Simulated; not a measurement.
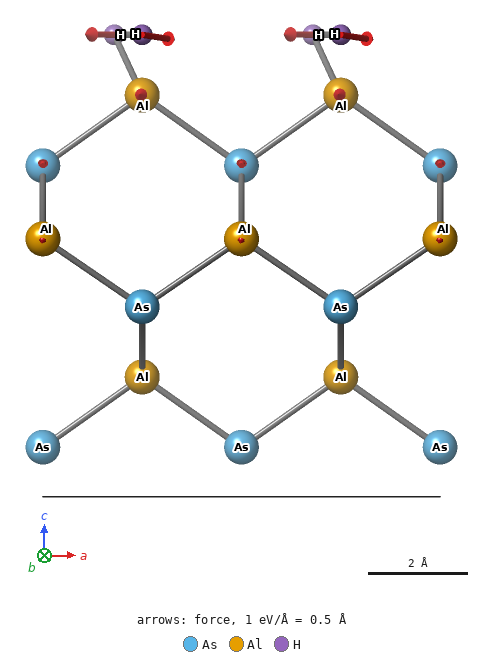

Starting geometry of a slab of composition Al$_{3}$As$_{3}$H$_{2}$ (cut from the F-43m phase) with the computed forces as red arrows. The picture is a ball-and-stick view of the 2 × 1 repeat of the cell, outlined in the plane, without the vacuum, seen along the b axis.

Case: H2 put at a bridge Al-Al site. The slab is the (1 0 0) face of AlAs with H2 on it. 3 atoms are held fixed.

These are results of DFT PBEsol, scalar-relativistic, plane waves, PAW, not measurements.

The input:
```yaml
crystal:
  lattice:
    - [4.0125456551, 0.0, 0.0]
    - [0.0, 4.0125456551, 0.0]
    - [0.0, 0.0, 26.0932456064]
  atoms:
    - { symbol: As, position: [0.0, 0.5, 0.3257547998] }
    - { symbol: Al, position: [0.5, 0.5, 0.3801232422] }
    - { symbol: As, position: [0.5, 0.0, 0.4344916847] }
    - { symbol: Al, position: [0.0, 0.0, 0.4871067027] }
    - { symbol: As, position: [0.0, 0.5, 0.5437549908] }
    - { symbol: Al, position: [0.5, 0.5, 0.598350723] }
    - { symbol: H, position: [0.5, 1.0, 0.6451061178] }
    - { symbol: H, position: [0.3593505924, 0.8768963923, 0.6451061178] }
basis:
  ecutwfc: 420
kpoints:
  mp_grid: { grid: [7, 7, 1] }
hamiltonian:
  xc: pbesol
scf:
  occupations: { method: gaussian, width: 0.05 }
output:
  forces: true
  eigenvalues: true
  write_density: true
  write_potential: true
  elf: true
  volumetric_format: npy
relax:
  adjacent_minimum: "off"
  f_tol: 0.03
  max_steps: 70
  constraints: [{ sites: [0, 1, 2] }]
efield:
  axis: 3
  dipole_correction: true
  ramp_width: 0.04
```

Command:
```bash
dft run input.yaml --threads 4 --pin off --max-ram 10240MiB --backend cpu --events-out ev --progress --plain --runs-dir out
```

> What follows when this structure is relaxed?

It isn't relaxed: the largest force vector, on H7, is 2.43 eV/Å. The final displacements have little in common with the starting forces (cosine between the two patterns 0.21). After 8 accepted moves (9 points after the start) the energy has fallen by 0.658 eV per cell of the calculation. Largest force component left free by the constraints: 2 eV/Å at the start, 0.011 eV/Å at the end. 1 step only repeated the SCF at the same geometry. The largest move is that of H8, 0.64 Å at 64° to the normal (−c side). Largest moves by element: H 0.64 Å, Al 0.04 Å, As 0.01 Å. The cell stays as it was. Near-neighbour distances that change, for instance: Al6–H7 2.348 → 1.750 Å, H7–H8 0.750 → 1.105 Å, Al6–H8 2.023 → 1.746 Å, As5–Al6 2.461 → 2.445 Å. New near contacts form, among them: Al6–H7 (2.35 → 1.75 Å). Near contacts open, among them: H7–H8 (0.75 → 1.11 Å).

Limits of the set-up: the periodic images lie only 4.0 Å apart, so the values are limited by the cell's size.

Run time: the PBEsol relaxation behind this (8 atoms in its input) took 38 s of wall time on 4 threads of AMD EPYC 9R45 (Zen 5), with a peak memory of 0.91 GiB. The host was shared, and the program was a development build.
